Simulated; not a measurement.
**Geometry relaxation of La**

System: La (P6₃/mmc, 2 atoms in the cell).
Method: DFT PBE, scalar-relativistic, plane waves, PAW, no spin polarisation.

The structure derives from an entry of the Crystallography Open Database. Figures and captions count atoms from 1; the log counts them from 0 in places.

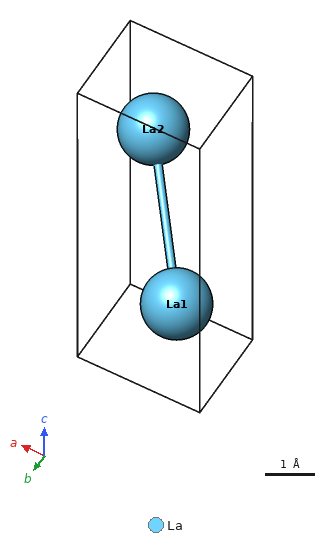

Fig. 1: The structure as given in the input (ball-and-stick view of the cell of the calculation, seen at an oblique angle; atoms are numbered from 1 in the order of the input).

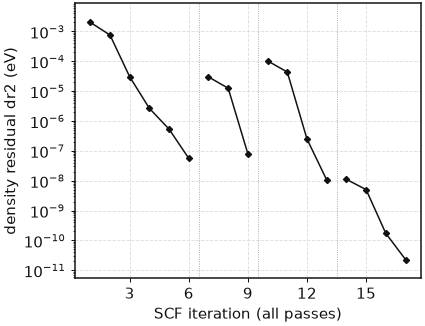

Fig. 2: Convergence of the self-consistent field: density residual dr2 against the SCF iteration. The dotted lines part the SCF passes of the relaxation: geometry steps, rejected trials and re-solves on a re-selected basis. The passes take 6, 3, 4 and 4 iterations.

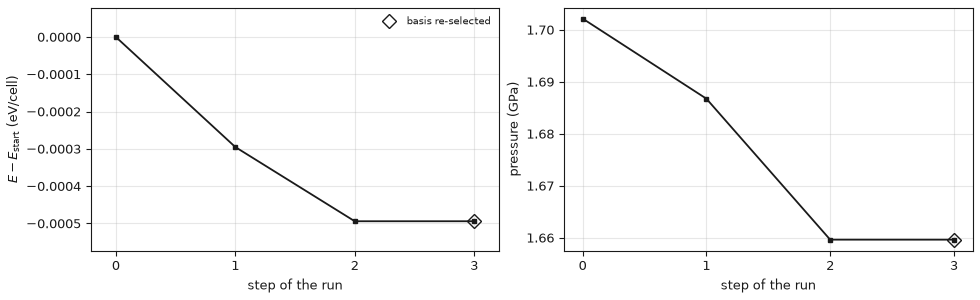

Fig. 3: Progress of the relaxation, step by step (the first geometry is step 0 here and step 1 in the log).

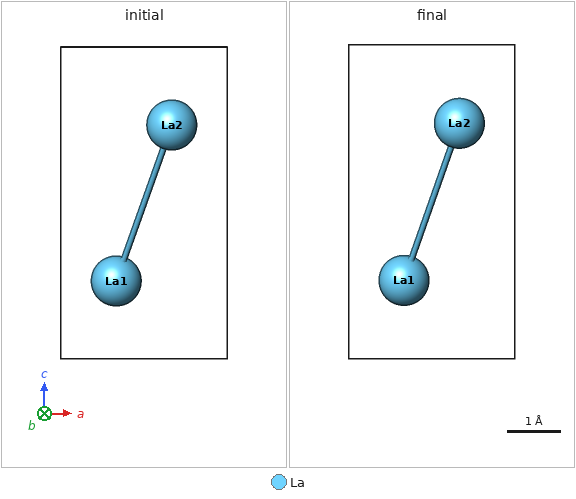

Fig. 4: Before (left) and after (right) the relaxation, at one scale (ball-and-stick view of the cell of the calculation, along the b axis). No atom moves by more than 0.005 Å relative to the cell. The drawn cell changes at constant volume: a = b 3.694 → 3.681 Å (−0.4 %), c 5.985 → 6.029 Å (+0.7 %). Among the contacts that change: La1–La1 3.694 → 3.681 Å, La1–La2 3.675 → 3.688 Å. The space group stays P6_3/mmc (No. 194). The energy falls by 0.5 meV per cell of the calculation in 2 geometry steps. All forces vanish by symmetry, so only the cell relaxes. Pressure: 1.70 GPa at the start and 1.66 GPa at the end. A last SCF at the same geometry on a re-selected plane-wave basis shifts the energy by next to nothing (0.0 meV per cell of the calculation). (Atoms are counted from 1 in the order of the input.)

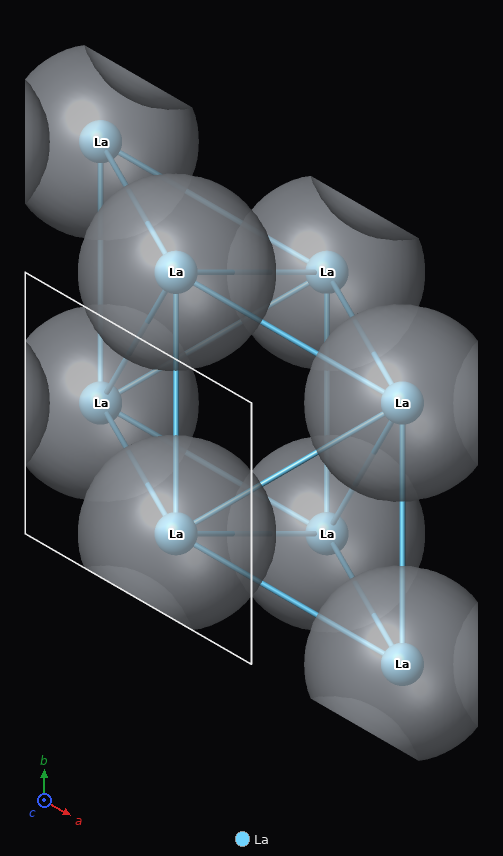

Fig. 5: Isosurface of the valence electron density at 0.2 e/Å³ (grey), seen along the c axis. Sticks mark near contacts. The outline is the cell set on symmetry axes. At this value the density breaks into separate islands; it holds about 75 % of the electrons treated as valence (semicore included). It is pinched off along the La–La (3.68 Å) contacts. On the grid the lowest density along these lines, outside the cores, is 0.1 e/Å³ (La–La, 3.68 Å). The plotted fields are those of the smooth pseudo-waves, so they aren't physical inside the PAW spheres.

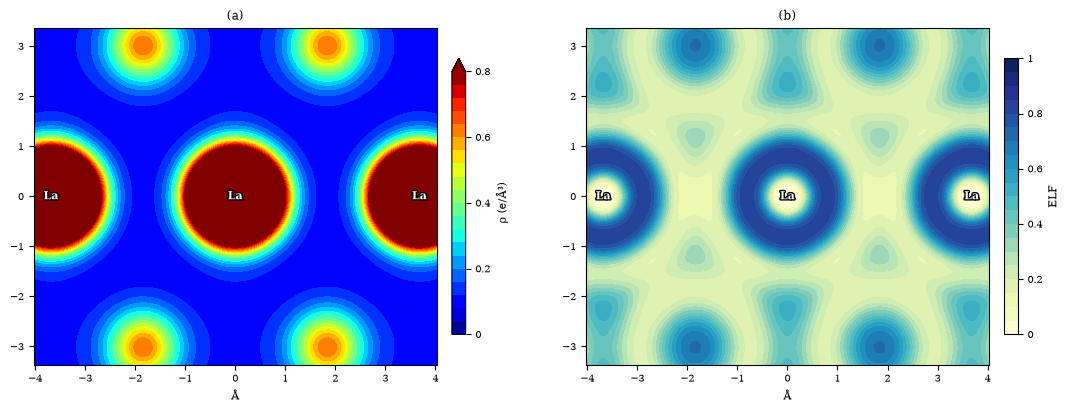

Fig. 6: (a) valence charge density (pseudo); (b) electron localisation function on the (100) plane of the conventional cell. The section cuts through La sites. La–La (3.68 Å): the density is about 0.1 e/Å³ at the midpoint; the ELF is about 0.10 at the midpoint; no shared electron pair. Away from the nuclei the density in this plane falls to 0.09 e/Å³ at its lowest. 5. The strong features right at La lie inside the PAW spheres (semicore, d or f shells) and say nothing about bonding.

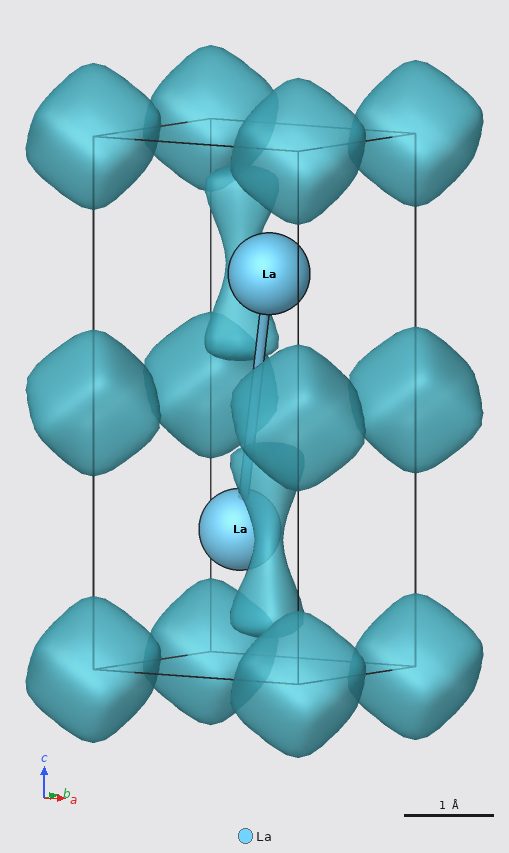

Fig. 7: Isosurface of the electron localisation function at 0.4 (cyan), seen at an oblique angle. Only the valence region is drawn (cores and ρ < 0.01 e/Å³ removed). Sticks mark near contacts. The outline is the cell set on symmetry axes. Along the contacts the grid gives the following. La–La (3.68 Å): the ELF is about 0.10 at the midpoint; no shared electron pair.

The input that produced these results follows, with the program's output.

The input:
```yaml
crystal:
  lattice:
    - [3.6943050629, 0.0, 0.0]
    - [-1.8471525315, 3.1993620338, 0.0]
    - [0.0, 0.0, 5.9851461525]
  atoms:
    - { symbol: La, position: [0.3333333333, 0.6666666667, 0.25] }
    - { symbol: La, position: [0.6666666667, 0.3333333333, 0.75] }
basis:
  ecutwfc: 420
kpoints:
  mp_grid: { grid: [15, 15, 8] }
hamiltonian:
  xc: pbe
scf:
  occupations: { method: gaussian, width: 0.1 }
output:
  forces: true
  stress: true
  eigenvalues: true
  write_density: true
  write_potential: true
  elf: true
  volumetric_format: npy
relax:
  adjacent_minimum: "off"
  f_tol: 0.01
  max_steps: 30
  cell: { stress_tol: 0.1, fix: [volume] }
```

Launch command:
```bash
dft run input.yaml --threads 1 --pin off --max-ram 2560MiB --backend cpu --events-out ev --progress --plain --runs-dir out
```

The program's output:
```
Engine: dft, aarch64-unknown-linux-gnu
Pseudopotentials: kind: paw
Pseudopotential: La, paw, valence charge 11, recommended cutoff 420 eV (normal), La.paw
Functional definition: PBE
  parameter kappa = 0.804
  parameter beta = 0.06672455060314922
  exchange = pbe_x(kappa = kappa, mu = beta*pi^2/3)
  correlation = pbe_c(beta = beta)
Crystal: 2 atoms, lattice volume = 70.741 Å³
Basis set: ecut = 420 eV, 1389 PW (Γ), exchange–correlation on 50×50×90 points (8 copies of the dense FFT grid, shifted against one another)
Bands: 15, of which v1, the nominal top of the filled ones, is band 11 counted from 1 (10 counted from 0)
Symmetry: 24 space group operations
Space group: P63/mmc (ITA 194), of the structure as read, at distance tolerance 4.1e-5 Å
k-points: 135 of 1800
Non-local potential: La, projectors of the file, l = 0: 3, l = 1: 2, l = 2: 2, l = 3: 3
PAW form: soft (Blöchl's): semilocal exchange-correlation on the pseudo side does not see the compensation charge
PAW one-centre angular grid: La, 590 points (default); XC on 64 Gauss nodes
Initial density: superposition of atomic densities (neutral atoms: chi_scale 0, normalization atom), corrected by the library's trained network
Initial wavefunctions: pseudopotential atomic-orbital guess
Functional: x = pbe(κ = 0.804, μ = 0.2195149727645171), c = pbe(β = 0.06672455060314922)
SCF iter   1: F=—  HF=-12500.118715 eV  |F-HF|=—  |Δ(HF+E_count)|=         —  Δρ=2.35e-3  dr2=2.01e-3  ethr=1.77e-3  ⟨swp⟩=5.5  Hψ=10550  notcnv=0
preconditioner: auto → Kerker (q_TF=auto, 2.246 Å⁻¹)  [metal: Δε(μ)=0.010 eV  Ē_g=12.218 eV  σ=0.100 eV  W_gap=0.05  n_scr=22 (ndim 8)  ℏωp=18.7 eV  f_vac=0.000  D(μ)=3.75/eV (n_scr^D=34)]
SCF iter   2: F=—  HF=-12500.118537 eV  |F-HF|=—  |Δ(HF+E_count)|=   1.78e-4  Δρ=1.40e-3  dr2=7.59e-4  ethr=9.15e-6  ⟨swp⟩=2.1  Hψ=4497  notcnv=0  defer=3
SCF iter   3: F=—  HF=-12500.119258 eV  |F-HF|=—  |Δ(HF+E_count)|=   7.22e-4  Δρ=2.21e-4  dr2=3.03e-5  ethr=3.45e-6  ⟨swp⟩=2.0  Hψ=3281  notcnv=0  defer=3
SCF iter   4: F=—  HF=-12500.119264 eV  |F-HF|=—  |Δ(HF+E_count)|=   6.03e-6  Δρ=5.63e-5  dr2=2.65e-6  ethr=1.38e-7  ⟨swp⟩=2.1  Hψ=3516  notcnv=0  defer=3
SCF iter   5: F=—  HF=-12500.119264 eV  |F-HF|=—  |Δ(HF+E_count)|=   2.55e-7  Δρ=2.65e-5  dr2=5.33e-7  ethr=1.21e-8  ⟨swp⟩=1.1  Hψ=2040  notcnv=0  defer=3
SCF iter   6: F=-12500.119265 eV  HF=-12500.119265 eV  |F-HF|=5.34e-9  |Δ(HF+E_count)|=   1.12e-7  Δρ=9.07e-6  dr2=5.60e-8  ethr=4.55e-10  ⟨swp⟩=9.8  Hψ=16594  notcnv=0
SCF 1 converged in 6 iterations: F = -12500.119265 eV  dr2 = 5.60e-8
  greatest PAW one-centre occupation: 0.974 electrons in one spin orbital (limit 2), on the La atom at site 1 (counted from 0), in its partial waves of l = 0
relax step   1: F+E_penalty+E_count = -12500.11926460 eV  Δ(F+E_penalty+E_count) = +0.000e0 eV  max|allowed force component| = 2.776e-17 eV/Å  Δτ_max = 0.0000 Å  P = +1.702 GPa  Ω = 70.741 Å³  fix = [volume]  reactions: volume +1.702 GPa  (6 SCF iters, dr2 threshold 1.00e-7 eV, accepted)
Initial density: handed on by an earlier stage of this run
Initial wavefunctions: those handed on with the density
iter 1 solved again at ethr=9.15e-8 eV; its pass at ethr=3.10e-3 eV (dr2=2.01e-5 eV) is discarded
SCF iter   1: F=—  HF=-12500.119558 eV  |F-HF|=—  |Δ(HF+E_count)|=         —  Δρ=1.76e-4  dr2=2.99e-5  ethr=9.15e-8  ⟨swp⟩=3.5  Hψ=18751  notcnv=0
preconditioner: auto → Kerker (q_TF=auto, 2.246 Å⁻¹)  [metal: Δε(μ)=0.003 eV  Ē_g=12.221 eV  σ=0.100 eV  W_gap=0.02  n_scr=22 (ndim 8)  ℏωp=18.7 eV  f_vac=0.000  D(μ)=3.75/eV (n_scr^D=34)]
SCF iter   2: F=—  HF=-12500.119563 eV  |F-HF|=—  |Δ(HF+E_count)|=   4.99e-6  Δρ=1.11e-4  dr2=1.25e-5  ethr=9.15e-8  ⟨swp⟩=1.0  Hψ=2025  notcnv=0
SCF iter   3: F=-12500.119560 eV  HF=-12500.119560 eV  |F-HF|=2.14e-8  |Δ(HF+E_count)|=   3.00e-6  Δρ=1.16e-5  dr2=7.91e-8  ethr=4.96e-10  ⟨swp⟩=10.1  Hψ=19247  notcnv=0
SCF 2 converged in 3 iterations: F = -12500.119560 eV  dr2 = 7.91e-8
relax step   2: F+E_penalty+E_count = -12500.11955999 eV  Δ(F+E_penalty+E_count) = -2.954e-4 eV  max|allowed force component| = 9.252e-18 eV/Å  Δτ_max = 0.0000 Å  P = +1.687 GPa  Ω = 70.741 Å³  energy of the carried Pulay correction = -2.034e-8 eV  fix = [volume]  reactions: volume +1.687 GPa  (3 SCF iters, dr2 threshold 1.09e-7 eV, accepted)
iter 1 solved again at ethr=3.26e-7 eV; its pass at ethr=3.10e-3 eV (dr2=7.17e-5 eV) is discarded
SCF iter   1: F=—  HF=-12500.119776 eV  |F-HF|=—  |Δ(HF+E_count)|=         —  Δρ=3.19e-4  dr2=1.03e-4  ethr=3.26e-7  ⟨swp⟩=3.0  Hψ=18835  notcnv=0
preconditioner: auto → Kerker (q_TF=auto, 2.246 Å⁻¹)  [metal: Δε(μ)=0.003 eV  Ē_g=12.228 eV  σ=0.100 eV  W_gap=0.02  n_scr=22 (ndim 8)  ℏωp=18.7 eV  f_vac=0.000  D(μ)=3.75/eV (n_scr^D=34)]
SCF iter   2: F=—  HF=-12500.119761 eV  |F-HF|=—  |Δ(HF+E_count)|=   1.50e-5  Δρ=2.03e-4  dr2=4.35e-5  ethr=3.26e-7  ⟨swp⟩=1.0  Hψ=2025  notcnv=0
SCF iter   3: F=—  HF=-12500.119759 eV  |F-HF|=—  |Δ(HF+E_count)|=   2.77e-6  Δρ=2.14e-5  dr2=2.48e-7  ethr=1.98e-7  ⟨swp⟩=2.4  Hψ=3070  notcnv=0
SCF iter   4: F=-12500.119759 eV  HF=-12500.119759 eV  |F-HF|=4.06e-9  |Δ(HF+E_count)|=   1.04e-7  Δρ=4.04e-6  dr2=1.06e-8  ethr=2.04e-10  ⟨swp⟩=11.7  Hψ=18665  notcnv=0
SCF 3 converged in 4 iterations: F = -12500.119759 eV  dr2 = 1.06e-8
relax step   3: F+E_penalty+E_count = -12500.11975866 eV  Δ(F+E_penalty+E_count) = -1.987e-4 eV  max|allowed force component| = 1.966e-17 eV/Å  Δτ_max = 0.0000 Å  P = +1.660 GPa  Ω = 70.741 Å³  energy of the carried Pulay correction = -5.668e-8 eV  fix = [volume]  reactions: volume +1.660 GPa  (4 SCF iters, dr2 threshold 4.49e-8 eV, accepted)
Initial wavefunctions: pseudopotential atomic-orbital guess (no wavefunctions were taken with the density)
iter 1 solved again at ethr=1.34e-7 eV; its pass at ethr=3.10e-3 eV (dr2=2.94e-5 eV) is discarded
SCF iter   1: F=—  HF=-12500.119752 eV  |F-HF|=—  |Δ(HF+E_count)|=         —  Δρ=4.54e-6  dr2=1.11e-8  ethr=1.34e-7  ⟨swp⟩=3.5  Hψ=17388  notcnv=0
eigensolver tolerance schedule: the retry pair's looser diagonalisation over-reported the residual by 2655.60 of it (diagonalisation noise at 0.13 of the residual, at the tolerance the schedule requests for it); recorded, not acted on — ethr = c·dr2/N_el stays at c = 1.0e-1
preconditioner: auto → Kerker (q_TF=auto, 2.246 Å⁻¹)  [metal: Δε(μ)=0.002 eV  Ē_g=12.227 eV  σ=0.100 eV  W_gap=0.01  n_scr=22 (ndim 8)  ℏωp=18.7 eV  f_vac=0.000  D(μ)=3.74/eV (n_scr^D=34)]
SCF iter   2: F=—  HF=-12500.119759 eV  |F-HF|=—  |Δ(HF+E_count)|=   6.97e-6  Δρ=2.86e-6  dr2=5.03e-9  ethr=5.04e-11  ⟨swp⟩=2.3  Hψ=3568  notcnv=0
SCF iter   3: F=—  HF=-12500.119759 eV  |F-HF|=—  |Δ(HF+E_count)|=   2.92e-9  Δρ=5.08e-7  dr2=1.72e-10  ethr=2.29e-11  ⟨swp⟩=3.0  Hψ=3557  notcnv=0
SCF iter   4: F=-12500.119759 eV  HF=-12500.119759 eV  |F-HF|=0.00e0  |Δ(HF+E_count)|=  1.46e-11  Δρ=2.18e-7  dr2=2.29e-11  ethr=1.00e-12  ⟨swp⟩=8.0  Hψ=11504  notcnv=0
SCF 4 converged in 4 iterations: F = -12500.119759 eV  dr2 = 2.29e-11
relax step   4: F+E_penalty+E_count = -12500.11975874 eV  Δ(F+E_penalty+E_count) = -7.888e-8 eV  max|allowed force component| = 1.850e-17 eV/Å  Δτ_max = 0.0000 Å  P = +1.660 GPa  Ω = 70.741 Å³  fix = [volume]  reactions: volume +1.660 GPa  stress off target by 5.04e-3 GPa on what of the cell is left free  SCF on the basis re-selected at this cell (its energy is not comparable with the rows above)  (4 SCF iters)
basis re-selected at this cell: Δ(F+E_penalty+E_count) = -7.888e-8 eV, ΔP = -0.000 GPa vs the last step (what re-selecting the basis moved, of the pressure what is left beyond the Pulay correction that the steps carried, after the strain that the cell walked since its last selection, with what the two solves' SCF thresholds leave and, on support functions, any second-order correction that the steps lacked; it is no measure of the basis error at this ecutwfc). This SCF's stress stands 5.04e-3 GPa from its target on what of the cell is left free (relax.cell.stress_tol is 1.00e-1 GPa) and its largest allowed force component is 1.85e-17 eV/Å (relax.f_tol is 1.00e-2 eV/Å): within both
SCF converged after 4 iterations
Free energy (F): -12500.119759 eV
Harris-Foulkes:  -12500.119759 eV  (|F-HF|=0.00e0)
Internal energy: -12500.101066 eV  (E = F + TS)
E sigma→0 (E₀):  -12500.110412 eV
Entropy (-TS):   -0.018693 eV (-9.346 meV/atom)
Fermi energy:    11.639462 eV
--- Per-component energies (eV) ---
  E_band       = -75.379740
  E_kinetic    = 387.757248
  E_local      = -635.445495  (includes V_loc(G=0)·N_el)
  E_nonlocal   = 189.341835
  E_hartree    = 202.237514
  E_xc         = -279.318150
  E_vxc        = -296.059710  (∫ρ·V_xc dr)
  E_paw        = -10831.660457  (= ΣΔE_a)
  E_vpaw       = -125.448596  (= ΣTr[D̂ρ^β])
  E_aug_tail   = -0.000000  (compensation charges beyond the density's cutoff)
  E_ewald      = -1533.013561
  E_smearing   = -0.018693  (= −TS)
  E_closure    = 0.000000  (closes the sum)
  Σ components = -12500.119759   (vs F -12500.119759, Δ=0.00e0)
--- Forces (eV/Å), atoms counted from 1 ---
  atom   1  La    -0.00000000    -0.00000000    -0.00000000
  atom   2  La     0.00000000     0.00000000     0.00000000
  max |Σ_I F_I| component: 5.78e-18 eV/Å
--- Stress (GPa, compression-positive) ---
        1.662159       0.000000       0.000000
        0.000000       1.662159       0.000000
        0.000000       0.000000       1.654595
  P = ⅓ Tr σ = 1.6596 GPa (16.596 kbar)
--- Band table (eV; the first three rows and the last of 135) ---
  k-point 0: bands = ["-21.1342", "-20.8995", "-5.5731", "-4.1959", "-4.1959", "-3.9965", "-3.9965", "-3.9868", "8.4991", "9.8573", "12.6995", "13.0311", "13.0311", "13.1763", "13.2513"]
  k-point 1: bands = ["-21.1255", "-20.9087", "-5.5199", "-4.1885", "-4.1885", "-4.0567", "-4.0042", "-4.0042", "8.6259", "9.8868", "12.6674", "13.0261", "13.0261", "13.0585", "13.1642"]
  k-point 2: bands = ["-21.1009", "-20.9349", "-5.3661", "-4.2505", "-4.1673", "-4.1673", "-4.0262", "-4.0262", "8.9733", "9.9547", "12.4988", "12.9147", "12.9887", "13.0229", "13.0229"]
  k-point 134: bands = ["-20.8368", "-20.8368", "-5.2700", "-5.2700", "-4.9745", "-4.9745", "-4.2687", "-4.2687", "10.9694", "10.9694", "11.4188", "11.4188", "12.7059", "12.7059", "13.1861"]
--- Relaxed structure (3 steps of the walk, 3 accepted, 1 SCFs on fresh bases) ---
  F+E_penalty+E_count = -12500.11975874 eV   max|allowed force component| = 1.850e-17 eV/Å   (the final SCF, on the basis selected at the relaxed cell)
  cell:  # Å, volume = 70.7410 Å³
    - [3.680979855904564, 2.8763406020106994e-11, 3.469368199351978e-33]
    - [-1.8404899279771918, 3.187822066017753, -2.8769138997289066e-33]
    - [5.620725786441075e-33, -2.136804844432144e-33, 6.0285572379431915]
  atoms:
    - { symbol: La, position: [0.3333333333333333, 0.6666666666666665, 0.25] }
    - { symbol: La, position: [0.6666666666666666, 0.33333333333333326, 0.75] }
```

Trajectory as extended XYZ (Å, eV, eV/Å), 4 frames, from step=1 to step=4:
```
2
Lattice="3.6943 0.0000 0.0000 -1.8472 3.1994 0.0000 0.0000 0.0000 5.9851" Properties=species:S:1:pos:R:3:forces:R:3 step=1 energy=-12500.11926 pressure_GPa=1.70
La    0.0000    2.1329    1.4963    0.0000   0.0000   0.0000
La    1.8472    1.0665    4.4889    0.0000   0.0000   0.0000
2
Lattice="3.6895 0.0000 0.0000 -1.8448 3.1952 0.0000 0.0000 0.0000 6.0007" Properties=species:S:1:pos:R:3:forces:R:3 step=2 energy=-12500.11956 pressure_GPa=1.69
La    0.0000    2.1301    1.5002    0.0000   0.0000   0.0000
La    1.8448    1.0651    4.5005    0.0000   0.0000   0.0000
2
Lattice="3.6810 0.0000 0.0000 -1.8405 3.1878 0.0000 0.0000 0.0000 6.0286" Properties=species:S:1:pos:R:3:forces:R:3 step=3 energy=-12500.11976 pressure_GPa=1.66
La    0.0000    2.1252    1.5071    0.0000   0.0000   0.0000
La    1.8405    1.0626    4.5214    0.0000   0.0000   0.0000
2
Lattice="3.6810 0.0000 0.0000 -1.8405 3.1878 0.0000 0.0000 0.0000 6.0286" Properties=species:S:1:pos:R:3:forces:R:3 step=4 energy=-12500.11976 pressure_GPa=1.66
La    0.0000    2.1252    1.5071    0.0000   0.0000   0.0000
La    1.8405    1.0626    4.5214    0.0000   0.0000   0.0000
```

Key numbers:

| quantity | value |
| --- | --- |
| outcome | converged |
| space group (tolerance 0.01 Å) | P6₃/mmc (194) |
| electrons treated | 22 |
| free energy | −12500.1198 eV |
| Fermi energy | 11.639 eV |
| gap on the k-point mesh | none (metallic) |
| pressure | 1.66 GPa |
| final volume | 70.74 Å³ |
| largest force (length of the vector) at the end | under 0.001 eV/Å |
| final cell | a = 3.681 Å, b = 3.681 Å, c = 6.029 Å, α = 90.00°, β = 90.00°, γ = 120.00° |
| hardware | 1 thread of an Arm (aarch64) CPU, shared host |
| wall time | 39 s |
| peak memory | 0.43 GiB |
